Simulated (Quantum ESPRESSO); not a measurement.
## Run report: Al₂Ru, single-point calculation

System: Al₂Ru (3 atoms in the cell).
Method: Kohn-Sham DFT of a periodic cell, r2SCAN, SG15 PBE 1.2 (Quantum ESPRESSO 7.5).

The structure derives from a Materials Project entry. The run did not end well. The volume is scaled by 1.04.

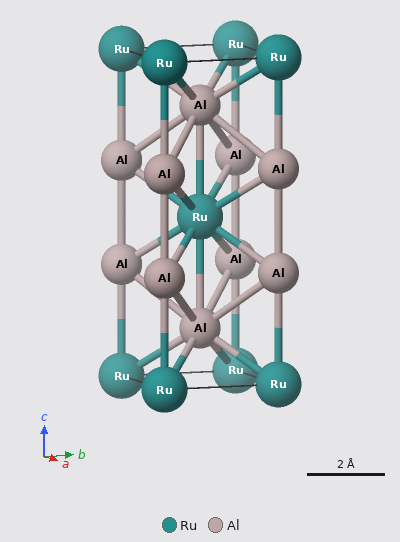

Fig. 1: The input geometry (ball-and-stick view of the cell 2 times as large as that of the calculation, set on its symmetry axes, seen slightly off an axis). An atom can appear more than once, as a periodic image.

## Input
```
&CONTROL
  calculation = 'scf'
  prefix = 'pwscf'
  outdir = './tmp'
  pseudo_dir = './pseudo'
  tprnfor = .true.
  tstress = .true.
  disk_io = 'nowf'
/
&SYSTEM
  ibrav = 0
  nat = 3
  ntyp = 2
  ecutwfc = 75
  nbnd = 27
  input_dft = 'r2scan'
  occupations = 'smearing'
  smearing = 'fd'
  degauss = 0.00367493
  nosym = .true.
  nr1 = 60
  nr2 = 60
  nr3 = 60
/
&ELECTRONS
  conv_thr = 1d-08
  electron_maxstep = 120
  mixing_beta = 0.5
/
ATOMIC_SPECIES
Ru   101.0700 Ru_ONCV_PBE-1.2.upf
Al    26.9815 Al_ONCV_PBE-1.2.upf
CELL_PARAMETERS angstrom
  -1.5809558382    1.5809558382    4.2773620346
   1.5809558382   -1.5809558382    4.2773620346
   1.5809558382    1.5809558382   -4.2773620346
ATOMIC_POSITIONS crystal
Ru     0.0000000000    0.0000000000    0.0000000000
Al     0.3407978100    0.3407978100    0.0000000000
Al     0.6592021900    0.6592021900    0.0000000000
K_POINTS automatic
5 5 5 0 0 0
```

Launch command:
```bash
OMP_NUM_THREADS=1 mpirun -n 2 pw.x -nk 2 -in pw.in > pw.out
```

## What the program printed
```
This program is part of the open-source Quantum ESPRESSO suite
     for quantum simulation of materials; please cite
         "P. Giannozzi et al., J. Phys.:Condens. Matter 21 395502 (2009);
         "P. Giannozzi et al., J. Phys.:Condens. Matter 29 465901 (2017);
         "P. Giannozzi et al., J. Chem. Phys. 152 154105 (2020);
          URL
     in publications or presentations arising from this work. More details at

     IMPORTANT: XC functional enforced from input :
     Exchange-correlation= R2SCAN
                           (   0   0   0   0   0 497 498)
     Any further DFT definition will be discarded
     Please, verify this is what you really want

     K-points division:     npool     =       2
     Subspace diagonalization in iterative solution of the eigenvalue problem:
     a serial algorithm will be used

     G-vector sticks info
     --------------------
     sticks:   dense  smooth     PW     G-vecs:    dense   smooth      PW
     Sum        1635    1635    537                25377    25377    4737

     Using Slab Decomposition

     bravais-lattice index     =            0
     lattice parameter (alat)  =       9.1207  a.u.
     unit-cell volume          =     288.5839 (a.u.)^3
     number of atoms/cell      =            3
     number of atomic types    =            2
     number of electrons       =        38.00
     number of Kohn-Sham states=           27
     kinetic-energy cutoff     =      75.0000  Ry
     charge density cutoff     =     300.0000  Ry
     scf convergence threshold =      1.0E-08
     mixing beta               =       0.5000
     number of iterations used =            8  plain     mixing
     Exchange-correlation= R2SCAN
                           (   0   0   0   0   0 497 498)

     celldm(1)=   9.120678  celldm(2)=   0.000000  celldm(3)=   0.000000
     celldm(4)=   0.000000  celldm(5)=   0.000000  celldm(6)=   0.000000

     crystal axes: (cart. coord. in units of alat)
               a(1) = (  -0.327560   0.327560   0.886233 )
               a(2) = (   0.327560  -0.327560   0.886233 )
               a(3) = (   0.327560   0.327560  -0.886233 )

     reciprocal axes: (cart. coord. in units 2 pi/alat)
               b(1) = (  0.000000  1.526436  0.564186 )
               b(2) = (  1.526436  0.000000  0.564186 )
               b(3) = (  1.526436  1.526436  0.000000 )

     PseudoPot. # 1 for Ru read from file:
     Ru_ONCV_PBE-1.2.upf
     Pseudo is Norm-conserving, Zval = 16.0
     Generated using ONCVPSP code by D. R. Hamann
     Using radial grid of  602 points,  6 beta functions with:
                l(1) =   0
                l(2) =   0
                l(3) =   1
                l(4) =   1
                l(5) =   2
                l(6) =   2

     PseudoPot. # 2 for Al read from file:
     Al_ONCV_PBE-1.2.upf
     Pseudo is Norm-conserving, Zval = 11.0
     Generated using ONCVPSP code by D. R. Hamann
     Using radial grid of  602 points,  4 beta functions with:
                l(1) =   0
                l(2) =   0
                l(3) =   1
                l(4) =   1

     atomic species   valence    mass     pseudopotential
     Ru               16.00   101.07000     Ru( 1.00)
     Al               11.00    26.98150     Al( 1.00)

     No symmetry found

   Cartesian axes

     site n.     atom                  positions (alat units)
         1        Ru     tau(   1) = (   0.0000000   0.0000000   0.0000000  )
         2        Al     tau(   2) = (   0.0000000   0.0000000   0.6040523  )
         3        Al     tau(   3) = (  -0.0000000  -0.0000000   1.1684130  )

     number of k points=    63  Fermi-Dirac smearing, width (Ry)=  0.0037
                       cart. coord. in units 2pi/alat
        k(    1) = (   0.0000000   0.0000000   0.0000000), wk =   0.0160000
        k(    2) = (   0.3052872   0.3052872   0.0000000), wk =   0.0320000
        k(    3) = (   0.6105743   0.6105743   0.0000000), wk =   0.0320000
        k(    4) = (   0.3052872   0.0000000   0.1128372), wk =   0.0320000
        k(    5) = (   0.6105743   0.3052872   0.1128372), wk =   0.0320000
        k(    6) = (   0.9158615   0.6105743   0.1128372), wk =   0.0320000
        k(    7) = (  -0.3052872  -0.6105743   0.1128372), wk =   0.0320000
        k(    8) = (   0.0000000  -0.3052872   0.1128372), wk =   0.0320000
        k(    9) = (   0.6105743   0.0000000   0.2256744), wk =   0.0320000
        k(   10) = (   0.9158615   0.3052872   0.2256744), wk =   0.0320000
        k(   11) = (   1.2211486   0.6105743   0.2256744), wk =   0.0320000
        k(   12) = (  -0.0000000  -0.6105743   0.2256744), wk =   0.0320000
        k(   13) = (   0.3052872  -0.3052872   0.2256744), wk =   0.0320000
        k(   14) = (   0.0000000   0.3052872   0.1128372), wk =   0.0320000
        k(   15) = (   0.3052872   0.6105743   0.1128372), wk =   0.0320000
        k(   16) = (   0.6105743   0.9158615   0.1128372), wk =   0.0320000
        k(   17) = (  -0.6105743  -0.3052872   0.1128372), wk =   0.0320000
        k(   18) = (  -0.3052872   0.0000000   0.1128372), wk =   0.0320000
        k(   19) = (   0.3052872   0.3052872   0.2256744), wk =   0.0320000
        k(   20) = (   0.6105743   0.6105743   0.2256744), wk =   0.0320000
        k(   21) = (   0.9158615   0.9158615   0.2256744), wk =   0.0320000
        k(   22) = (  -0.3052872  -0.3052872   0.2256744), wk =   0.0320000
        k(   23) = (   0.0000000   0.0000000   0.2256744), wk =   0.0320000
        k(   24) = (   0.6105743   0.3052872   0.3385116), wk =   0.0320000
        k(   25) = (   0.9158615   0.6105743   0.3385116), wk =   0.0320000
        k(   26) = (   1.2211486   0.9158615   0.3385116), wk =   0.0320000
        k(   27) = (  -0.0000000  -0.3052872   0.3385116), wk =   0.0320000
        k(   28) = (   0.3052872   0.0000000   0.3385116), wk =   0.0320000
        k(   29) = (  -0.6105743   0.3052872  -0.1128372), wk =   0.0320000
        k(   30) = (  -0.3052872   0.6105743  -0.1128372), wk =   0.0320000
        k(   31) = (   0.0000000   0.9158615  -0.1128372), wk =   0.0320000
        k(   32) = (  -1.2211486  -0.3052872  -0.1128372), wk =   0.0320000
        k(   33) = (  -0.9158615   0.0000000  -0.1128372), wk =   0.0320000
        k(   34) = (  -0.3052872   0.3052872   0.0000000), wk =   0.0320000
        k(   35) = (   0.0000000   0.6105743   0.0000000), wk =   0.0320000
        k(   36) = (   0.3052872   0.9158615   0.0000000), wk =   0.0320000
        k(   37) = (  -0.9158615  -0.3052872   0.0000000), wk =   0.0320000
        k(   38) = (  -0.6105743   0.0000000   0.0000000), wk =   0.0320000
        k(   39) = (   0.0000000   0.6105743   0.2256744), wk =   0.0320000
        k(   40) = (   0.3052872   0.9158615   0.2256744), wk =   0.0320000
        k(   41) = (   0.6105743   1.2211486   0.2256744), wk =   0.0320000
        k(   42) = (  -0.6105743  -0.0000000   0.2256744), wk =   0.0320000
        k(   43) = (  -0.3052872   0.3052872   0.2256744), wk =   0.0320000
        k(   44) = (   0.3052872   0.6105743   0.3385116), wk =   0.0320000
        k(   45) = (   0.6105743   0.9158615   0.3385116), wk =   0.0320000
        k(   46) = (   0.9158615   1.2211486   0.3385116), wk =   0.0320000
        k(   47) = (  -0.3052872  -0.0000000   0.3385116), wk =   0.0320000
        k(   48) = (   0.0000000   0.3052872   0.3385116), wk =   0.0320000
        k(   49) = (   0.6105743   0.6105743   0.4513488), wk =   0.0320000
        k(   50) = (   0.9158615   0.9158615   0.4513488), wk =   0.0320000
        k(   51) = (   1.2211486   1.2211486   0.4513488), wk =   0.0320000
        k(   52) = (  -0.0000000  -0.0000000   0.4513488), wk =   0.0320000
        k(   53) = (   0.3052872   0.3052872   0.4513488), wk =   0.0320000
        k(   54) = (  -0.6105743   0.6105743   0.0000000), wk =   0.0320000
        k(   55) = (  -0.3052872   0.9158615   0.0000000), wk =   0.0320000
        k(   56) = (   0.0000000   1.2211486   0.0000000), wk =   0.0320000
        k(   57) = (  -1.2211486  -0.0000000   0.0000000), wk =   0.0320000
        k(   58) = (  -0.9158615   0.3052872   0.0000000), wk =   0.0320000
        k(   59) = (  -0.3052872   0.6105743   0.1128372), wk =   0.0320000
        k(   60) = (   0.0000000   0.9158615   0.1128372), wk =   0.0320000
        k(   61) = (   0.3052872   1.2211486   0.1128372), wk =   0.0320000
        k(   62) = (  -0.9158615  -0.0000000   0.1128372), wk =   0.0320000
        k(   63) = (  -0.6105743   0.3052872   0.1128372), wk =   0.0320000

     Dense  grid:    25377 G-vectors     FFT dimensions: (  60,  60,  60)

     WARNING: libxc functional with ID  497 depends
      on external parameters: check the user_guide of
      QE if you need to modify them or to check their
      default values.

     WARNING: libxc functional with ID  498 depends
      on external parameters: check the user_guide of
      QE if you need to modify them or to check their
      default values.

     Initial potential from superposition of free atoms

     starting charge      37.7758, renormalised to      38.0000
     Starting wfcs are random

     Self-consistent Calculation

     iteration #  1     ecut=    75.00 Ry     beta= 0.50
     Davidson diagonalization with overlap
     ethr =  1.00E-02,  avg # of iterations =  8.7

     total energy              =    -465.64942381 Ry
     estimated scf accuracy    <      75.94608089 Ry

     iteration #  2     ecut=    75.00 Ry     beta= 0.50
     Davidson diagonalization with overlap
     ethr =  1.00E-02,  avg # of iterations =  1.0

     total energy              =    -465.65845068 Ry
     estimated scf accuracy    <      17.90225215 Ry

     iteration #  3     ecut=    75.00 Ry     beta= 0.50
     Davidson diagonalization with overlap
     ethr =  1.00E-02,  avg # of iterations =  1.5

     total energy              =    -465.47704300 Ry
     estimated scf accuracy    <       5.75800308 Ry

     iteration #  4     ecut=    75.00 Ry     beta= 0.50
     Davidson diagonalization with overlap
     ethr =  1.00E-02,  avg # of iterations =  1.0

     total energy              =    -465.78338973 Ry
     estimated scf accuracy    <       0.02392791 Ry

     iteration #  5     ecut=    75.00 Ry     beta= 0.50
     Davidson diagonalization with overlap
     ethr =  6.30E-05,  avg # of iterations =  2.6

     total energy              =    -465.78478363 Ry
     estimated scf accuracy    <       0.00120829 Ry

     iteration #  6     ecut=    75.00 Ry     beta= 0.50
     Davidson diagonalization with overlap
     ethr =  3.18E-06,  avg # of iterations =  5.1

     total energy              =    -465.78479818 Ry
     estimated scf accuracy    <       0.00137350 Ry

     iteration #  7     ecut=    75.00 Ry     beta= 0.50
     Davidson diagonalization with overlap
     ethr =  3.18E-06,  avg # of iterations =  1.0

     total energy              =    -465.78485030 Ry
     estimated scf accuracy    <       0.00000773 Ry

     iteration #  8     ecut=    75.00 Ry     beta= 0.50
     Davidson diagonalization with overlap
```

## What the run reported

| quantity | value |
| --- | --- |
| outcome | stopped at the time limit |
| space group (tolerance 0.01 Å) | I4/mmm (139) |
| hardware | 2 threads of Arm Neoverse V2, 24 GiB of memory available, shared host |
| wall time | 4.5 min |
| peak memory | 0.1 GiB |

The run was cut off by its time limit, so the output is incomplete. Further notes kept with the run: potentials made for another functional. Points of doubt noted for this run: coarse mesh; potentials made for another functional.
